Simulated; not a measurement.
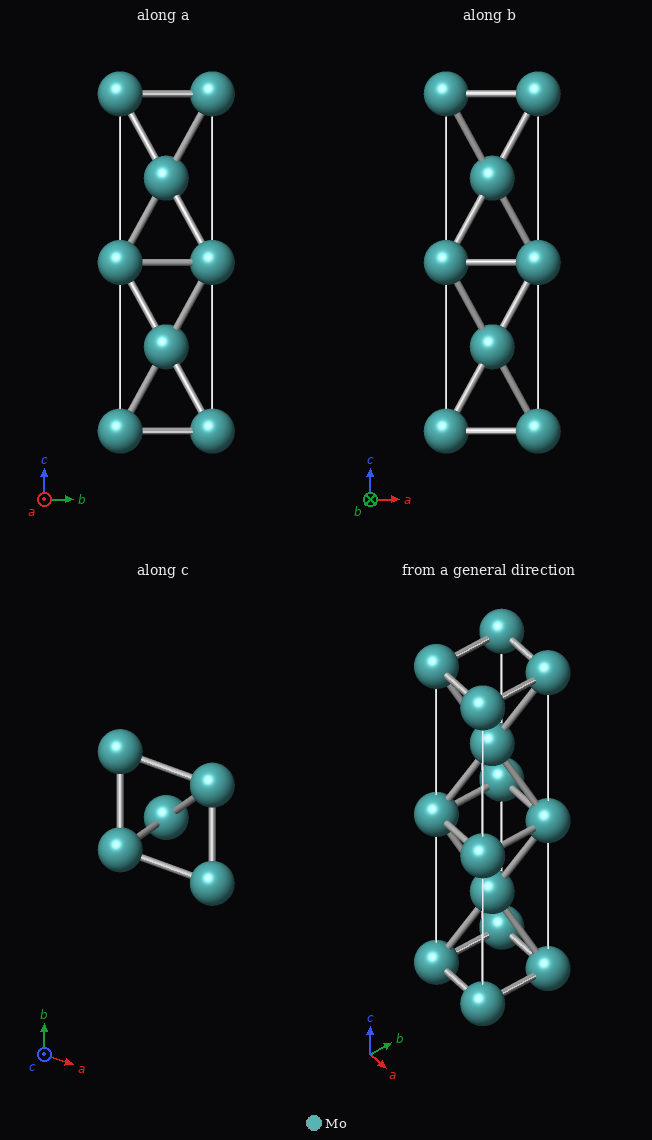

The figure gives a ball-and-stick picture of the atoms, viewed along the a axis, along the b axis, along the c axis and from a general direction. The frame is the unit cell; atoms at its boundary are shown with their periodic copies.

Cell constants: a = 2.70 Å, b = 2.70 Å, c = 9.29 Å, α = 90.00°, β = 90.00°, γ = 110.03°.

Connected in the drawing: Mo–Mo up to 3.02 Å (cut-off distances).

Question: How many atoms does the cell contain?

Answer: 4 (molybdenum), counting shared atoms by their share.

Question: Is the bonded network molecular, chain-like, layered or three-dimensional?

Answer: The bonds build a three-dimensional framework.

Question: Name the symmetric structure of which this is a distorted version.

Answer: Strictly the space group is Fmmm (No. 69, within 0.01 Å). It is a distorted form of a body-centred cubic structure, space group Im-3m (No. 229) within 0.25 Å: body-centred cubic (W type).

Provenance: a structure based on an entry of the Crystallography Open Database. It was relaxed with DFT PBE, scalar-relativistic, plane waves, PAW under a constraint or pressure on the cell, so some stress remains.

Time and hardware: the PBE cell relaxation behind this (4 atoms in its input) took 25 s (wall time) on 4 threads of Intel Xeon Platinum 8488C (Sapphire Rapids), with a peak memory of 0.81 GiB. The host was shared with other jobs. The program was a development build.
